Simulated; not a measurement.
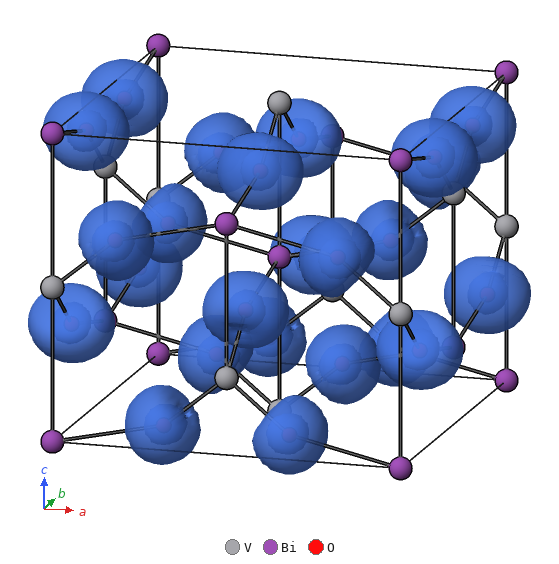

*VBiO4. Isosurface of the ELF at 0.75 (blue), seen slightly off an axis. Only the valence region is drawn (cores and ρ < 0.01 e/Å³ removed). Sticks mark near contacts.*

Space group I4₁/amd; computed without spin polarisation.

All numbers below come from DFT PBE, scalar-relativistic, plane waves, PAW.

> What do the ELF domains correspond to?

The ELF exceeds this value in 16 regions wrapped around O (the valence shell of each), counted in one cell of 24 atoms. Regions shared between cells count once. Profiles from the grid: V–O (1.73 Å): the ELF peaks at about 0.80 in the valence shell of O, 0.5 Å from its nucleus, and is about 0.30 at the midpoint: no localised pair shows between them. Bi–O (2.42 Å): the ELF is about 0.20 at the midpoint: no shared electron pair shows on this line.

> Metal or insulator at this level of theory?

It is gapped, with a Kohn–Sham gap of 2.7 eV at the computed k-points, an upper bound to the gap of this method.

A run of the PBE cell relaxation behind this (12 atoms in its input) took 19 s (wall time) on 4 threads of Intel Xeon Platinum 8488C (Sapphire Rapids), with a peak memory of 0.84 GiB. The host was shared with other jobs. The program was a development build.
